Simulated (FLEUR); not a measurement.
**A series of single points on TiC**

System: TiC (Fm-3m, 2 atoms in the cell).
Method: Kohn-Sham DFT of a periodic cell, PBE, all-electron, no spin polarisation (FLEUR MaX-R8.1 (later development tree)).

The 7 runs differ only in the geometry, by an even scaling of the cell at fixed fractional positions. The structure derives from a Materials Project entry.

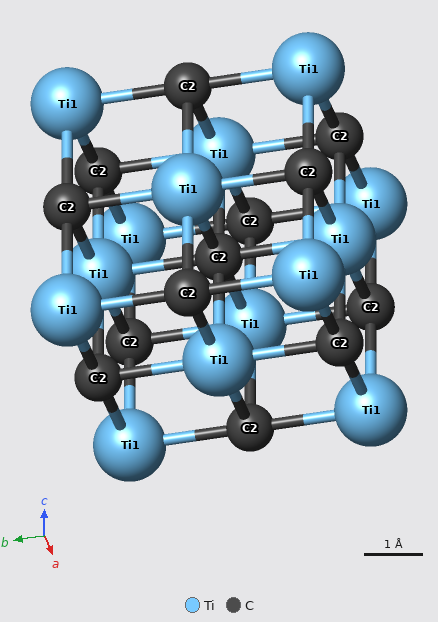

Figure 1. The structure of run 4 (ball-and-stick view of the cell 4 times as large as that of the calculation, set on its symmetry axes, seen at an oblique angle; atoms are numbered from 1 in the order of the input).

**Input of run 4**
```
<?xml version="1.0" encoding="UTF-8" standalone="no"?>
<fleurInput fleurInputVersion="0.39">
   <comment>
      TiC                                                                                                 
   </comment>
   <calculationSetup>
      <cutoffs Kmax="4.4" Gmax="13.6" GmaxXC="13.6" numbands="0"/>
      <scfLoop itmax="60" minDistance="0.00001" maxIterBroyd="15" imix="Anderson" alpha="0.05" precondParam="0.0" spinf="2.0" sdNocoIR="T"/>
      <coreElectrons ctail="T" frcor="F" kcrel="0" coretail_lmax="0"/>
      <xcFunctional name="pbe" relativisticCorrections="F"/>
      <magnetism jspins="1"/>
      <soc l_soc="F" theta="0.0" phi="0.0" spav="F"/>
      <expertModes spex="0" secvar="F"/>
      <geometryOptimization l_f="T" forcealpha="1.0" forcemix="BFGS" epsdisp="0.0005" epsforce="0.0002"/>
      <ldaU l_linMix="F" mixParam="0.05" spinf="1.0"/>
   </calculationSetup>
   <cell>
      <bzIntegration valenceElectrons="16.0" mode="hist" fermiSmearingEnergy="0.00183747">
         <kPointListSelection listName="default-1"/>
         <!-- k-points included here -->
         <xi:include xmlns:xi="http://www.w3.org/2001/XInclude" href="kpts.xml"> </xi:include>
      </bzIntegration>
      <!-- symmetry operations included here -->
      <xi:include xmlns:xi="http://www.w3.org/2001/XInclude" href="sym.xml"> </xi:include>
      <bulkLattice scale="1.0">
         <bravaisMatrix>
            <row-1>    0.0000000000000000     4.0926154774783940     4.0926154774783940</row-1>
            <row-2>    4.0926154774783940     0.0000000000000000     4.0926154774783940</row-2>
            <row-3>    4.0926154774783940     4.0926154774783940     0.0000000000000000</row-3>
         </bravaisMatrix>
      </bulkLattice>
   </cell>
   <atomSpecies>
      <species name="Titanium (Ti)" element="Ti" atomicNumber="22">
         <mtSphere radius="2.08" gridPoints="711" logIncrement="0.017"/>
         <atomicCutoffs lmax="9" lnonsphr="7"/>
         <electronConfig flipSpins="F">
            <coreConfig>(1s1/2) (2s1/2) (2p1/2) (2p3/2)</coreConfig>
            <valenceConfig>(3s1/2) (3p1/2) (3p3/2) (4s1/2) (3d3/2) (3d5/2)</valenceConfig>
            <stateOccupation state="(3d3/2)" spinUp="0.400000" spinDown="0.400000"/>
            <stateOccupation state="(3d5/2)" spinUp="0.600000" spinDown="0.600000"/>
         </electronConfig>
         <energyParameters s="4" p="4" d="3" f="4"/>
         <lo type="SCLO" l="0" n="3" eDeriv="0"/>
         <lo type="SCLO" l="1" n="3" eDeriv="0"/>
         <lo type="SCLO" l="1" n="3" eDeriv="1"/>
         <lo type="SCLO" l="2" n="3" eDeriv="2"/>
         <lo type="SCLO" l="3" n="4" eDeriv="2"/>
      </species>
      <species name="Carbon (C)" element="C" atomicNumber="6">
         <mtSphere radius="1.59" gridPoints="543" logIncrement="0.019"/>
         <atomicCutoffs lmax="8" lnonsphr="6"/>
         <electronConfig flipSpins="F">
            <coreConfig>(1s1/2)</coreConfig>
            <valenceConfig>(2s1/2) (2p1/2) (2p3/2)</valenceConfig>
            <stateOccupation state="(2p1/2)" spinUp="0.333333" spinDown="0.333333"/>
            <stateOccupation state="(2p3/2)" spinUp="0.666667" spinDown="0.666667"/>
         </electronConfig>
         <energyParameters s="2" p="2" d="3" f="4"/>
         <lo type="SCLO" l="0" n="2" eDeriv="2"/>
         <lo type="SCLO" l="1" n="2" eDeriv="2"/>
         <lo type="SCLO" l="2" n="3" eDeriv="2"/>
      </species>
   </atomSpecies>
   <atomGroups>
      <atomGroup species="Titanium (Ti)">
         <relPos label="                   1">.0000000000 .0000000000 .0000000000</relPos>
         <force calculate="T" relaxXYZ="TTT"/>
      </atomGroup>
      <atomGroup species="Carbon (C)">
         <relPos label="                   2">1.000/2.000 1.000/2.000 1.000/2.000</relPos>
         <force calculate="T" relaxXYZ="TTT"/>
      </atomGroup>
   </atomGroups>
   <output dos="F" band="F" slice="F">
      <checks vchk="F" cdinf="F"/>
      <bandDOS minEnergy="-.5*Htr" maxEnergy="0.5*Htr" sigma="0.015" storeEVData="T"/>
      <vacuumDOS vacdos="F" integ="F" star="F" nstars="0" locx1="0.0" locy1="0.0" locx2="0.0" locy2="0.0" nstm="0" tworkf="0.0"/>
      <unfoldingBand unfoldBand="F" supercellX="1" supercellY="1" supercellZ="1"/>
      <plotting iplot="0" polar="F">
         <plot TwoD="T" vec1="  1.0  0.0  0.0" vec2="  0.0  1.0  0.0" vec3="  0.0  0.0  1.0" zero="  0.0  0.0  0.0" file="plot"/>
      </plotting>
      <chargeDensitySlicing numkpt="0" minEigenval="0.0" maxEigenval="0.0" nnne="0" pallst="F"/>
      <specialOutput eonly="F"/>
      <moessbauerParams electricFieldGradient="T" isomerShift="T" coreHyperfine="T" valenceHyperfine="T"/>
      <magneticCircularDichroism mcd="F" energyLo="-10.0" energyUp="0.0"/>
   </output>
  <!-- We include the file relax.xml here to enable relaxations (see documentation) -->
  <xi:include xmlns:xi="http://www.w3.org/2001/XInclude" href="relax.xml"> <xi:fallback/> </xi:include>
</fleurInput>
```

Command:
```bash
inpgen -f crystal.txt -profile fastHighL; fleur_MPI
```

Lattice vectors (Å) and fractional positions of run 4:
```
   0.000000    2.165719    2.165719
   2.165719    0.000000    2.165719
   2.165719    2.165719    0.000000
Ti  0.000000  0.000000  0.000000
C   0.500000  0.500000  0.500000
```

Run 5 has the same physical settings and fractional positions; its lattice vectors (Å) are:
```
   0.000000    2.180062    2.180062
   2.180062    0.000000    2.180062
   2.180062    2.180062    0.000000
```

**Results, with one run withheld**

```csv
run,volume per atom (Å³),"free energy per atom, from the lowest run given (meV)"
1,9.548,32.69
2,9.752,14.26
3,9.955,3.61
4,10.158,0.00
5,10.361,?
6,10.564,11.35
7,10.767,25.08
```

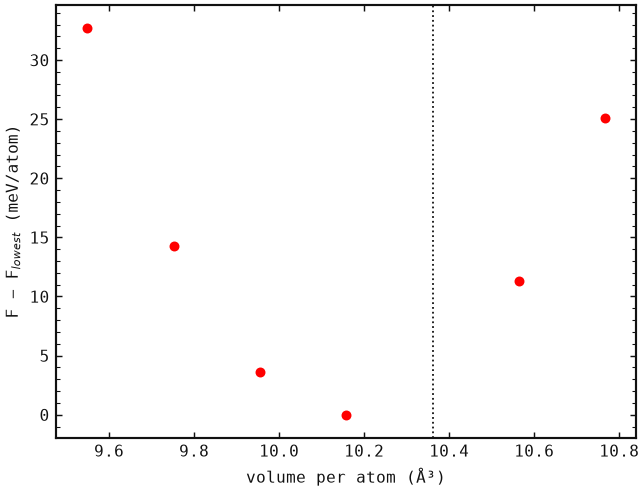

Figure 2. Free energy per atom of the runs given; the dotted line marks run 5.

Fit the runs given and predict run 5.

A cubic polynomial in V^(−2/3) (the Birch–Murnaghan form), fitted to the 6 runs given, misses them by at most 0.03 meV per atom. With x = V^(−2/3) − 0.21389 Å⁻², it reads F = 0.28328 + 649.35 x + 3.9306e+05 x² − 91284 x³ (meV per atom). At run 5 it gives 2.79 meV per atom, and the run itself gives 2.75. The fit has its minimum at 10.168 Å³ per atom, where V d²F/dV² gives 250 GPa: the bulk modulus at this level, since symmetry fixes the shape and the positions.

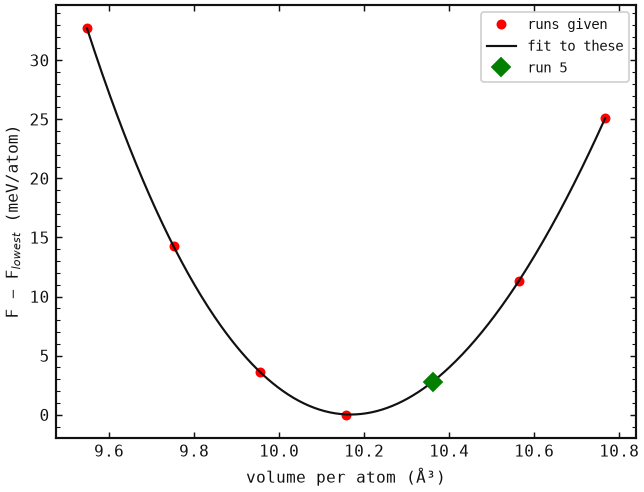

Figure 3. The fit and the withheld run.

**Output (run 5)**
```
Welcome to FLEUR        (www.flapw.de)
      MaX-Release 8.1          (www.max-centre.eu)

 ========== k-point set info ==========
 Selected k-point list: default-1
 k-point list type: mesh
 11 x 11 x 11
 Number of k points: 56

 ------------Calculation Setup---------------------------
 Number of MPI-tasks      :            1
 Number of PE/node        :            1
 Number of OMP-threads    :            1
 Most efficient MPI parallelization for:
           1           2           4           7           8          14          28          56
 Additional eigenvalue parallelization possible
 Number of basis functions:          276
 Approximate size of matrices (H+S) per k-point:         0.001 GB
 --------------------------------------------------------

 Iteration:     1   Distance:      29.23159263 me/bohr^3

 Iteration:     2   Distance:      23.67990316 me/bohr^3

 Iteration:     3   Distance:       7.89267871 me/bohr^3

 Iteration:     4   Distance:       7.34076138 me/bohr^3

 Iteration:     5   Distance:       2.18074747 me/bohr^3

 Iteration:     6   Distance:       2.21241117 me/bohr^3

 Iteration:     7   Distance:       0.27647461 me/bohr^3

 Iteration:     8   Distance:       0.54214258 me/bohr^3

 Iteration:     9   Distance:       0.05052844 me/bohr^3

 Iteration:    10   Distance:       0.06723855 me/bohr^3

 Iteration:    11   Distance:       0.00270624 me/bohr^3

 Iteration:    12   Distance:       0.00150170 me/bohr^3

 Iteration:    13   Distance:       0.00006722 me/bohr^3

 Iteration:    14   Distance:       0.00010816 me/bohr^3

 Iteration:    15   Distance:       0.00001028 me/bohr^3

 Iteration:    16   Distance:       0.00000789 me/bohr^3

 ********************************************************************
 Run finished successfully
 Stop message:
   all done
 ********************************************************************
```

Wall times with 2 atoms in the input: PBE equation of state (6 runs), 16 to 19 s each; PBE single point, 32 s. They ran on one thread of Arm Neoverse V2. The times give a sense of scale, and aren't a controlled comparison. The hosts were shared with other jobs.
